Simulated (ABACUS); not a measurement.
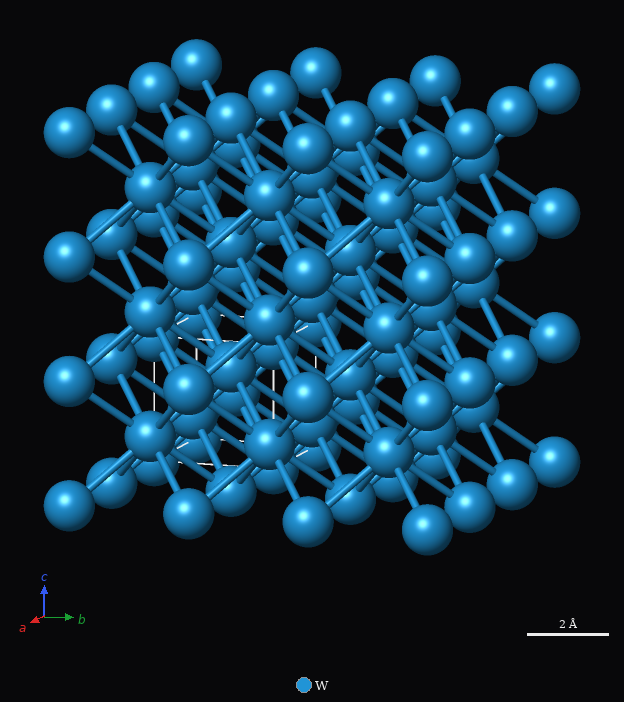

Fig. 1: The input geometry (ball-and-stick view of the cell 2 times as large as that of the calculation, set on its symmetry axes, repeated 3 × 3 × 3, seen slightly off an axis). Near neighbours in the crystal (not all of them lie inside the picture): W has 8 W at 2.74 Å.

**Geometry relaxation of W (part 1 of 3)**

System: W (1 atom in the cell).
Method: Kohn-Sham DFT of a periodic cell, TM, SG15 ONCV 1.2 PBE, no spin polarisation (ABACUS 3.10.1).

The structure derives from an entry of the Crystallography Open Database.

Log:
```
ABACUS v3.10.1

               Atomic-orbital Based Ab-initio Computation at UStc

 ------------------------------------------------------------------------------------

 READING GENERAL INFORMATION
                           global_out_dir = OUT.W/
                           global_in_card = INPUT
                               pseudo_dir = ./
                              orbital_dir =
                                    DSIZE = 4
                                    GSIZE = 1

 READING UNITCELL INFORMATION
                                    ntype = 1
                  lattice constant (Bohr) = 1.88973
              lattice constant (Angstrom) = 1

 READING ATOM TYPE 1
                               atom label = W
                      L=0, number of zeta = 1
                      L=1, number of zeta = 1
                      L=2, number of zeta = 1
             number of atom for this type = 1

                        TOTAL ATOM NUMBER = 1
DIRECT COORDINATES
    atom                   x                   y                   z     mag                  vx                  vy                  vz
taud_W1            0.0000000000        0.0000000000        0.0000000000  0.0000        0.0000000000        0.0000000000        0.0000000000

                          Volume (Bohr^3) = 106.945
                             Volume (A^3) = 15.8476

 Lattice vectors: (Cartesian coordinate: in unit of a_0)
             -1.58234            +1.58234            +1.58234
             +1.58234            -1.58234            +1.58234
             +1.58234            +1.58234            -1.58234
 Reciprocal vectors: (Cartesian coordinate: in unit of 2 pi/a_0)
                   +0           +0.315987           +0.315987
            +0.315987                  +0           +0.315987
            +0.315987           +0.315987                  +0
 The esolver type has been set to : ksdft_pw

                PAO radial cut off (Bohr) = 10

 Read in pseudopotential file is W_ONCV_PBE-1.2.upf
                     pseudopotential type = NC
          exchange-correlation functional = PBE
                 nonlocal core correction = 0
                        valence electrons = 28
                                     lmax = 3
                           number of zeta = 0
                     number of projectors = 8
                           L of projector = 0
                           L of projector = 0
                           L of projector = 1
                           L of projector = 1
                           L of projector = 2
                           L of projector = 2
                           L of projector = 3
                           L of projector = 3
 XC functional updated to : MGGA_X_TM+MGGA_C_TM
          exchange-correlation functional = MGGA_X_TM+MGGA_C_TM
     initial pseudo atomic orbital number = 0

 SETUP THE ELECTRONS NUMBER
             electron number of element W = 28
       total electron number of element W = 28
            AUTOSET number of electrons:  = 28
                           occupied bands = 14
                                   NBANDS = 18
                                   NLOCAL = 9

%%%%%%%%%%%%%%%%%%%%%%%%%%%%%%%%%%%%%%%%%%%%%%%%%%%%%%%%%%%%%%%%%%%%%%%%%%%%%%%%%%%%%%%%%%%%%%%%%%%%%%%%%%
 Warning: the number of valence electrons in pseudopotential > 6 for W: [Xe] 4f14 5d4 6s2
 Pseudopotentials with additional electrons can yield (more) accurate outcomes, but may be less efficient.
 If you're confident that your chosen pseudopotential is appropriate, you can safely ignore this warning.
%%%%%%%%%%%%%%%%%%%%%%%%%%%%%%%%%%%%%%%%%%%%%%%%%%%%%%%%%%%%%%%%%%%%%%%%%%%%%%%%%%%%%%%%%%%%%%%%%%%%%%%%%%

 SETUP THE PLANE WAVE BASIS
 energy cutoff for charge/potential (unit:Ry) = 344
            fft grid for charge/potential = [ 32, 32, 32 ]
                        fft grid division = [ 1, 1, 1 ]
        big fft grid for charge/potential = [ 32, 32, 32 ]
                                     nbxx = 32768
                                     nrxx = 32768

 SETUP PLANE WAVES FOR CHARGE/POTENTIAL
                    number of plane waves = 11489
                         number of sticks = 693

 PARALLEL PW FOR CHARGE/POTENTIAL
     PROC   COLUMNS(POT)             PW
        1            693          11489
 --------------- sum -------------------
        1            693          11489
                            number of |g| = 145
                                  max |g| = 30.9528
                                  min |g| = 0

----------- Double Check Mixing Parameters Begin ------------
mixing_type: broyden
mixing_beta: 0.7
mixing_gg0: 1
mixing_gg0_min: 0.1
mixing_ndim: 8
----------- Double Check Mixing Parameters End ------------

 LATTICE VECTORS: (CARTESIAN COORDINATE: IN UNIT OF A0)
             -1.58234            +1.58234            +1.58234
             +1.58234            -1.58234            +1.58234
             +1.58234            +1.58234            -1.58234
                       right hand lattice = 1
                                   NORM_A = 2.7407
                                   NORM_B = 2.7407
                                   NORM_C = 2.7407
                           ALPHA (DEGREE) = 109.471
                           BETA  (DEGREE) = 109.471
                           GAMMA (DEGREE) = 109.471

 The lattice vectors have been changed (STRU_SIMPLE.cif)

(for optimal symmetric configuration:)
                             BRAVAIS TYPE = 2
                     BRAVAIS LATTICE NAME = 02. Cubic I (body-centered)
                                    ibrav = 2
                                    IBRAV = 2
                                  BRAVAIS = BODY CENTERED CUBIC
                       LATTICE CONSTANT A = 3.16469
Original cell was already a primitive cell.
                        ROTATION MATRICES = 48
              PURE POINT GROUP OPERATIONS = 48
                   SPACE GROUP OPERATIONS = 48
                              POINT GROUP = O_h
               POINT GROUP IN SPACE GROUP = O_h

 SETUP K-POINTS
                                    nspin = 1
                   Input type of k points = Monkhorst-Pack(Gamma)
                                   nkstot = 512
                       right hand lattice = 1
(for reciprocal lattice: )
                             BRAVAIS TYPE = 3
                     BRAVAIS LATTICE NAME = 03. Cubic F (face-centered)
                                    ibrav = 3
                       right hand lattice = 1
(for k-lattice: )
                             BRAVAIS TYPE = 3
                     BRAVAIS LATTICE NAME = 03. Cubic F (face-centered)
                                    ibrav = 3
                       right hand lattice = 1
                        ROTATION MATRICES = 48
                               nkstot_ibz = 29
K-POINTS REDUCTION ACCORDING TO SYMMETRY
     IBZ    DIRECT_X    DIRECT_Y    DIRECT_Z  WEIGHT  ibz2bz
       1  0.00000000  0.00000000  0.00000000  0.0020       0
       2 -0.12500000  0.12500000  0.00000000  0.0234       1
       3 -0.25000000  0.25000000  0.00000000  0.0234       2
       4 -0.37500000  0.37500000  0.00000000  0.0234       3
       5  0.50000000  0.50000000  0.00000000  0.0117       4
       6 -0.25000000  0.12500000  0.12500000  0.0469       9
       7 -0.12500000  0.37500000 -0.25000000  0.0938      10
       8  0.50000000  0.37500000  0.12500000  0.0938      11
       9  0.50000000  0.25000000  0.25000000  0.0469      18
      10  0.37500000  0.37500000  0.25000000  0.0469      19
      11 -0.12500000  0.37500000 -0.12500000  0.0156      73
      12  0.50000000  0.25000000  0.12500000  0.0469      74
      13  0.37500000  0.37500000  0.12500000  0.0234      75
      14 -0.12500000  0.12500000  0.12500000  0.0117      79
      15  0.37500000  0.25000000  0.25000000  0.0469      82
      16 -0.25000000  0.12500000  0.25000000  0.0469      86
      17 -0.37500000  0.37500000  0.12500000  0.0469      93
      18 -0.37500000  0.25000000  0.25000000  0.0469      94
      19  0.50000000  0.50000000  0.12500000  0.0234     100
      20  0.50000000  0.37500000  0.25000000  0.0938     101
      21  0.37500000  0.37500000  0.37500000  0.0156     109
      22  0.25000000  0.25000000  0.25000000  0.0039     146
      23  0.25000000  0.25000000 -0.25000000  0.0117     150
      24 -0.37500000  0.37500000  0.25000000  0.0469     157
      25  0.50000000  0.50000000  0.25000000  0.0234     164
      26  0.50000000  0.37500000  0.37500000  0.0469     165
      27 -0.37500000  0.37500000  0.37500000  0.0117     221
      28  0.50000000  0.50000000  0.37500000  0.0234     228
      29  0.50000000  0.50000000  0.50000000  0.0020     292

                               nkstot now = 29
[... K-POINTS DIRECT COORDINATES: 29 rows ...]

           k-point number in this process = 8
       minimum distributed K point number = 7
[... stars of the k points ...]

[... K-POINTS CARTESIAN COORDINATES: 8 rows ...]

[... K-POINTS DIRECT COORDINATES: 8 rows ...]

 SETUP PLANE WAVES FOR WAVE FUNCTIONS
     energy cutoff for wavefunc (unit:Ry) = 86
              fft grid for wave functions = [ 32, 32, 32 ]
                    number of plane waves = 2123
                         number of sticks = 221

 PARALLEL PW FOR WAVE FUNCTIONS
     PROC   COLUMNS(POT)             PW
        1            221           2123
 --------------- sum -------------------
        1            221           2123

 SETUP NONLOCAL PSEUDOPOTENTIALS IN PLANE WAVE BASIS
 W non-local projectors:
 projector 1 L=0
 projector 2 L=0
 projector 3 L=1
 projector 4 L=1
 projector 5 L=2
 projector 6 L=2
 projector 7 L=3
 projector 8 L=3
      TOTAL NUMBER OF NONLOCAL PROJECTORS = 32

 Init Non-Local PseudoPotential table :
 Init Non-Local-Pseudopotential done.

                                     npwx = 1453

 -------------------------------------------
 STEP OF RELAXATION : 1
 -------------------------------------------
                                 init_chg = atomic

 PW ALGORITHM --------------- ION=   1  ELEC=   1--------------------------------
 Notice: Threshold on eigenvalues was too large.
 hsover_error=0.28 > DRHO=0.0817382
 Origin diag ethr = 0.01
 New diag ethr = 0.000291922

 Density error is 0.0798495065604
                          Error Threshold = 0.000291922234406
----------------------------------------------------------
     Energy           Rydberg                 eV
----------------------------------------------------------
 E_KohnSham     -543.3742025720      -7392.9853011851
 E_Harris       -547.2408940104      -7445.5943371554
 E_Fermi        2.6232339290         35.6909286213
----------------------------------------------------------

 PW ALGORITHM --------------- ION=   1  ELEC=   2--------------------------------

 Density error is 0.00939920112884
                          Error Threshold = 0.000285176809144
----------------------------------------------------------
     Energy           Rydberg                 eV
----------------------------------------------------------
 E_KohnSham     -543.4604616855      -7394.1589166333
 E_Harris       -542.3154515187      -7378.5802540976
 E_Fermi        2.5850813948         35.1718367637
----------------------------------------------------------

 PW ALGORITHM --------------- ION=   1  ELEC=   3--------------------------------

 Density error is 0.00084260441806
                          Error Threshold = 3.35685754601e-05
----------------------------------------------------------
     Energy           Rydberg                 eV
----------------------------------------------------------
 E_KohnSham     -543.4740724650      -7394.3441007885
 E_Harris       -543.6382641255      -7396.5780429355
 E_Fermi        2.5927890412         35.2767046718
----------------------------------------------------------

 PW ALGORITHM --------------- ION=   1  ELEC=   4--------------------------------

 Density error is 6.53112641342e-05
                          Error Threshold = 3.00930149307e-06
----------------------------------------------------------
     Energy           Rydberg                 eV
----------------------------------------------------------
 E_KohnSham     -543.4747955501      -7394.3539388661
 E_Harris       -543.5406432119      -7395.2498422669
 E_Fermi        2.5888751168         35.2234529991
----------------------------------------------------------

 PW ALGORITHM --------------- ION=   1  ELEC=   5--------------------------------

 Density error is 8.28530444914e-07
                          Error Threshold = 2.33254514765e-07
----------------------------------------------------------
     Energy           Rydberg                 eV
----------------------------------------------------------
 E_KohnSham     -543.4748194208      -7394.3542636443
 E_Harris       -543.4769803309      -7394.3836643341
 E_Fermi        2.5887194886         35.2213355688
----------------------------------------------------------

 PW ALGORITHM --------------- ION=   1  ELEC=   6--------------------------------

 Density error is 1.25280623859e-07
                          Error Threshold = 2.95903730327e-09
----------------------------------------------------------
     Energy           Rydberg                 eV
----------------------------------------------------------
 E_KohnSham     -543.4748199834      -7394.3542712987
 E_Harris       -543.4689806830      -7394.2748235407
 E_Fermi        2.5886099516         35.2198452412
----------------------------------------------------------

 PW ALGORITHM --------------- ION=   1  ELEC=   7--------------------------------
```

Hardware: 4 MPI ranks of Intel Xeon Platinum 8259CL (Skylake/Cascade Lake). The command was `OMP_NUM_THREADS=1 mpirun -np 4 abacus > log`.
